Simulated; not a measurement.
Consider AgI.

The calculation's input:

```
crystal:
  lattice:
    - [0.0, 3.1927581514, 3.1927581514]
    - [3.1927581514, 0.0, 3.1927581514]
    - [3.1927581514, 3.1927581514, 0.0]
  atoms:
    - { symbol: I, position: [0.75, 0.75, 0.75] }
    - { symbol: Ag, position: [0.0, 0.0, 0.0] }
hamiltonian:
  xc: pbesol
  pseudopotentials: { kind: paw }
kpoints:
  mp_grid: { grid: [7, 7, 7] }
scf:
  occupations: { method: fermi_dirac, width: 0.05 }
output:
  forces: true
  stress: true
  eigenvalues: true
  write_density: true
  write_potential: true
  elf: true
  volumetric_format: npy
```

Launched as:

```sh
dft run input.yaml --threads 2 --pin off --max-ram 5632MiB --backend cpu --events-out ev --progress --plain --runs-dir out
```

Below, planes, directions and counts refer to the conventional cell (a = 6.39 Å, b = 6.39 Å, c = 6.39 Å, α = 90.00°, β = 90.00°, γ = 90.00°).

Space group F-43m.

Method: Kohn-Sham DFT of a periodic cell, PBEsol, built-in PAW.

### Predict the valence pseudo-density and electron localisation function between the atoms.

Ag–I (2.77 Å): ρ at the midpoint is about 0.36 e/Å³; the ELF is about 0.35 at the midpoint and 0.15 at its lowest between the atoms.

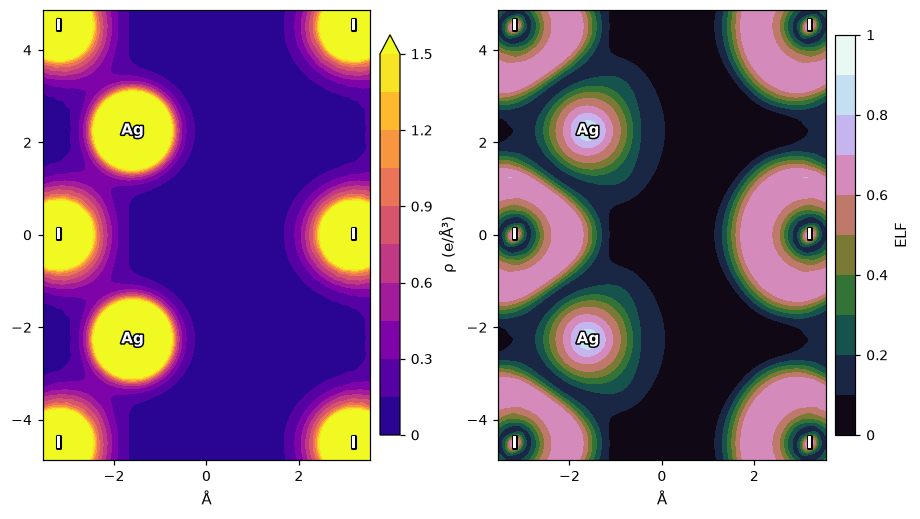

Computed valence pseudo-density and electron localisation function on the (110) plane of the conventional cell, in this order. 

The density is the valence pseudo-density of a PAW calculation; it isn't the true density close to the nuclei.

The PBEsol single point behind this (2 atoms in its input) took 6.2 s (wall time) on 2 threads of Intel Xeon at 2.5 GHz (Skylake/Cascade Lake), with a peak memory of 0.37 GiB. The host was shared, so the time is rough. The program was a development build.
